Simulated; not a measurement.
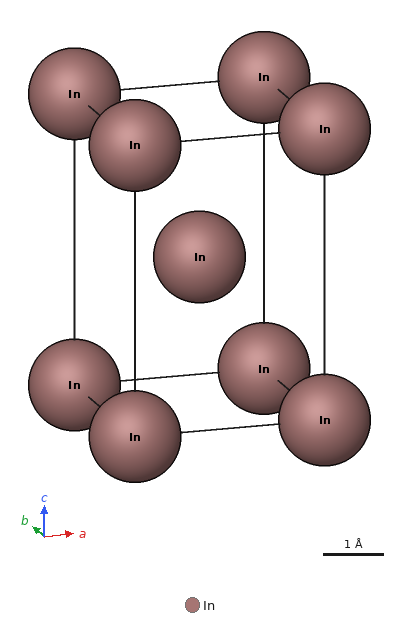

The structure (spheres-only view of the cell 2 times as large as that of the calculation, set on its symmetry axes, seen slightly off an axis).

**Field-gradient calculation of In**

In (I4/mmm, 1 atom in the cell), computed with DFT, LDA, all-electron PAW with datasets made for the crystal, scalar-relativistic, no spin polarisation.

The structure derives from an entry of the Crystallography Open Database. Its volume is 1.06 times that of the source entry. It belongs to a series of runs on one base structure; here: volume scaled by 1.06, crystal datasets.

Log
```
Warning: crystal.symmetry: narrowed to the stabiliser of the k-point mesh — unitary ops 16 → 4; excluded 12 operations that carry a point of the 12×12×14 mesh (shift [0, 0, 0]) off the mesh (the run samples exactly the mesh kpoints.mp_grid names, as under crystal.symmetry.detect: false, and its converged state has the mesh's symmetry, not the crystal's; ε∞, the Born charges and the force constants of a linear response (`dielectric:` by the response, `phonons.method: dfpt`) are averaged over those of the crystal's operations that the state keeps within a tolerance, where `mesh_tensors`, `unaveraged_element` or `gamma_mean_max_change_ev_ang2` stands beside them; a row that `dielectric.field_direction` solves alone is averaged likewise, with nothing beside; a Γ-centred mesh of equal divisions is mapped onto itself by every operation and keeps the whole group, as does a half-shifted one under kpoints.further_shifts: images)
hamiltonian.pseudopotentials.datasets: crystal makes datasets for this crystal and solves the spheres of its atoms anew in each pass: cutoff 240.0 eV, the density's 960.0 eV; recipe dae0e554b8be.33, for an error of 0.50 meV an atom under PBE, 0.5 meV for the cell; an energy difference from a run of another recipe may be off by several times the error for the cell, under r2SCAN by more, where some 0.1 meV an atom stays at smaller errors; In in spheres of 1.376 Å, 13 of its electrons in bands
In: output.efg is read without spin–orbit coupling, which moves field gradients at and beside such atoms by some per cent and up to a factor of two; PAW files take it under magnetization.noncollinear and magnetization.spin_orbit
Engine: dft, x86_64-unknown-linux-gnu
Pseudopotentials: kind: all_electron
Pseudopotential: In, paw, valence charge 13, recommended cutoff 240 eV (normal), crystal/all_electron/lda/scalar/gaussian/In, Koelling and Harmon's equation, gaussian nucleus
Functional definition: SPW92
  exchange = slater_x
  correlation = pw_c
Crystal: 1 atoms, lattice volume = 27.738 Å³
Basis set: ecut = 240 eV, 247 PW (Γ)
Bands: 11, of which v1, the nominal top of the filled ones, is band 7 counted from 1 (6 counted from 0)
Symmetry: 4 space group operations
k-points: 554 of 2016
Non-local potential: In, projectors of the file, l = 0: 1, l = 1: 1, l = 2: 2
PAW form: soft (Blöchl's): semilocal exchange-correlation on the pseudo side does not see the compensation charge
PAW one-centre angular grid: In, 590 points (default); XC on its mesh's 1869 points in the sphere
Initial density: superposition of atomic densities (neutral atoms: chi_scale 0, normalization atom)
Initial wavefunctions: pseudopotential atomic-orbital guess
Functional: x = slater, c = lda
iter 1 solved again at ethr=7.84e-4 eV; its pass at ethr=1.00e-1 eV (dr2=1.02e-1 eV) is discarded
SCF iter   1: F=—  HF=-159905.463925 eV  |F-HF|=—  |Δ(HF+E_count)|=         —  Δρ=1.59e-2  dr2=9.59e-2  ethr=7.84e-4  ⟨swp⟩=3.8  Hψ=35468  notcnv=0
preconditioner: auto → none  [metal: Δε(μ)=0.006 eV  Ē_g=18.840 eV  σ=0.050 eV  W_gap=0.03  n_scr=8 (ndim 8)  ℏωp=25.4 eV  f_vac=0.000  D(μ)=0.52/eV (n_scr^D=0)  sad-step TF]
SCF iter   2: F=—  HF=-159905.430242 eV  |F-HF|=—  |Δ(HF+E_count)|=   3.37e-2  Δρ=9.67e-3  dr2=3.71e-2  ethr=7.38e-4  ⟨swp⟩=2.1  Hψ=12230  notcnv=0  defer=2
iter 3 solved again at ethr=2.84e-6 eV; its pass at ethr=2.86e-4 eV (dr2=3.69e-4 eV) is discarded
SCF iter   3: F=—  HF=-159905.408254 eV  |F-HF|=—  |Δ(HF+E_count)|=   2.20e-2  Δρ=1.10e-3  dr2=3.63e-4  ethr=2.84e-6  ⟨swp⟩=2.3  Hψ=26248  notcnv=0  defer=1
SCF iter   4: F=—  HF=-159905.408655 eV  |F-HF|=—  |Δ(HF+E_count)|=   4.01e-4  Δρ=6.73e-4  dr2=7.20e-5  ethr=2.79e-6  ⟨swp⟩=3.0  Hψ=12538  notcnv=0  defer=1
SCF iter   5: F=—  HF=-159905.408771 eV  |F-HF|=—  |Δ(HF+E_count)|=   1.16e-4  Δρ=1.05e-4  dr2=4.01e-6  ethr=5.54e-7  ⟨swp⟩=3.0  Hψ=10669  notcnv=0
SCF iter   6: F=—  HF=-159905.408765 eV  |F-HF|=—  |Δ(HF+E_count)|=   6.68e-6  Δρ=2.73e-5  dr2=2.28e-7  ethr=3.08e-8  ⟨swp⟩=3.0  Hψ=13423  notcnv=0
SCF iter   7: F=-159905.408764 eV  HF=-159905.408764 eV  |F-HF|=1.80e-9  |Δ(HF+E_count)|=   3.26e-7  Δρ=2.34e-6  dr2=1.20e-9  ethr=1.75e-9  ⟨swp⟩=3.0  Hψ=13424  notcnv=0
SCF 1 converged in 7 iterations: F = -159905.408764 eV  dr2 = 1.20e-9
  Residual-converged pass: ⟨swp⟩=2.0  Hψ=9424  notcnv=0  max |occ|·‖R‖ = 3.7e-6 eV (tolerance 3.7e-6 eV)  dr2=1.15e-9  dr2_onsite=3.10e-9  max |Δocc| = 1.3e-10
  greatest PAW one-centre occupation: 0.979 electrons in one spin orbital (limit 2), on the In atom at site 0 (counted from 0), in its partial waves of l = 2
```

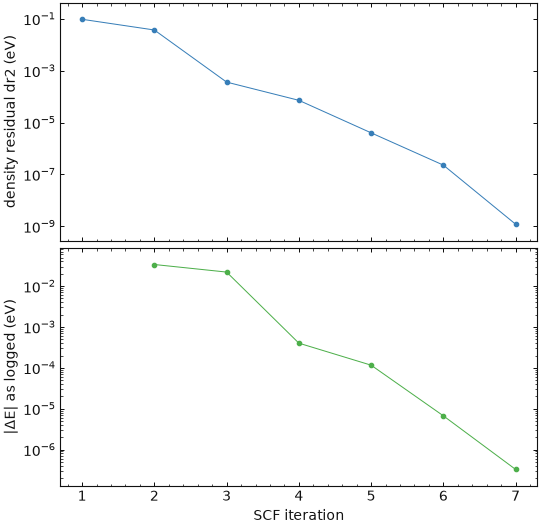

Convergence of the self-consistent field: density residual dr2 and size of the energy change against the SCF iteration. The residual falls at every step.

```
SCF converged after 7 iterations
Free energy (F): -159905.408764 eV
Harris-Foulkes:  -159905.408764 eV  (|F-HF|=1.80e-9)
Internal energy: -159905.404578 eV  (E = F + TS)
E sigma→0 (E₀):  -159905.406671 eV
Entropy (-TS):   -0.004186 eV (-4.186 meV/atom)
Past the cutoff: the bands carry plane waves up to 1.75 times it, of which those up to 1.5 times it add -0.000506 eV an atom, each by itself; the spheres take 0.001049 eV an atom off the energy for waves past 1.75 times it
By the cutoff:   a pressure is off by up to 0.011 GPa (1.2 times the spheres' own share and the shells' term, over an atom's volume, and 0.004 GPa: a bound that held against runs at twice the plane waves)
Past the cutoffs: a stress includes 0.0022 GPa for waves and charges beyond them, in addition to the slope of what the spheres take
In the spheres:  the bands' charges fall short by 5.2e-6 e at most (sound up to 1e-3)
Fermi energy:    12.144435 eV
--- Per-component energies (eV) ---
  E_band       = 3.560261
  E_kinetic    = 97.653784
  E_local      = -874.563705  (includes V_loc(G=0)·N_el)
  E_nonlocal   = 275.510143
  E_hartree    = 412.706500
  E_xc         = -48.800031
  E_vxc        = -56.979525  (∫ρ·V_xc dr)
  E_paw        = -161258.358133  (= ΣΔE_a)
  E_vpaw       = -2914.750331  (= ΣTr[D̂ρ^β])
  E_ewald      = -1160.831489
  E_smearing   = -0.004186  (= −TS)
  E_closure    = 2651.278352  (closes the sum)
  Σ components = -159905.408764   (vs F -159905.408764, Δ=0.00e0)
  The terms above E_closure are by the made datasets' own strengths, without shells solved beside the bands.
--- Forces (eV/Å), atoms counted from 1 ---
  atom   1  In     0.00000000     0.00000000     0.00000000
  max |Σ_I F_I| component: 1.48e-31 eV/Å
--- Stress (GPa, compression-positive) ---
       -4.471747      -0.065010       0.095425
       -0.065010      -4.471747       0.095425
        0.095425       0.095425      -4.034564
  P = ⅓ Tr σ = -4.3260 GPa (-43.260 kbar)
--- PAW observables at the nuclei: V_zz in 10²¹ V/m², potentials from the cell's mean, atoms counted from 1 ---
  atom   1  In V_zz =    +1.714831   η = 0.0789   by run symmetry: allowed
            electrostatic potential = -7935.045351 V   contact ρ = 1128457.430434 e/Å³
--- Band table (eV; the first three rows and the last of 554) ---
  k-point 0: bands = ["-2.3382", "-2.2447", "-2.2444", "-2.1740", "-2.0846", "3.0082", "22.0823", "22.0827", "22.2106"]
  k-point 1: bands = ["-2.3190", "-2.2545", "-2.2332", "-2.1691", "-2.0924", "3.1571", "21.2330", "21.4000", "21.5373"]
  k-point 2: bands = ["-2.2828", "-2.2641", "-2.2004", "-2.1657", "-2.1060", "3.6061", "19.7620", "19.9881", "20.3830"]
  k-point 553: bands = ["-2.4870", "-2.3747", "-1.9946", "-1.9668", "-1.9665", "9.1026", "9.7509", "16.7092", "16.7095"]
```

The run was set up as follows.

The input
```yaml
crystal:
  lattice:
    - [-1.6580433912, 1.6580433912, 2.522471142]
    - [1.6580433912, -1.6580433912, 2.522471142]
    - [1.6580433912, 1.6580433912, -2.522471142]
  atoms:
    - { symbol: In, position: [0.0, 0.0, 0.0] }
kpoints:
  mp_grid: { grid: [12, 12, 14] }
scf:
  occupations: { method: fermi_dirac, width: 0.05 }
hamiltonian:
  xc: lda
  pseudopotentials: { kind: all_electron, datasets: crystal }
output:
  forces: true
  stress: true
  eigenvalues: true
  efg: { contact_densities: true }
```

Command:
```bash
dft run input.yaml --threads 1 --pin off --max-ram 3072MiB --backend cpu --events-out ev --progress --plain --runs-dir out
```

Results in brief

```json
{"quantity": "outcome", "value": "converged"}
{"quantity": "space group (tolerance 0.01 Å)", "value": "I4/mmm (139)"}
{"quantity": "electrons in bands", "value": "13"}
{"quantity": "free energy", "value": "−159905.4088 eV"}
{"quantity": "Fermi energy", "value": "12.144 eV"}
{"quantity": "pressure", "value": "−4.33 GPa"}
{"quantity": "field gradient V_zz (10²¹ V/m²)", "value": "In 1.71"}
{"quantity": "largest force (length of the vector)", "value": "under 0.001 eV/Å"}
{"quantity": "hardware", "value": "1 thread of Intel Xeon (Sapphire Rapids), 64 GiB of memory available, shared host"}
{"quantity": "wall time", "value": "17 s"}
{"quantity": "peak memory", "value": "0.61 GiB"}
```

Remarks

The program warns: the field gradients leave out spin–orbit coupling; the k-point mesh lowers the symmetry that the run can use.
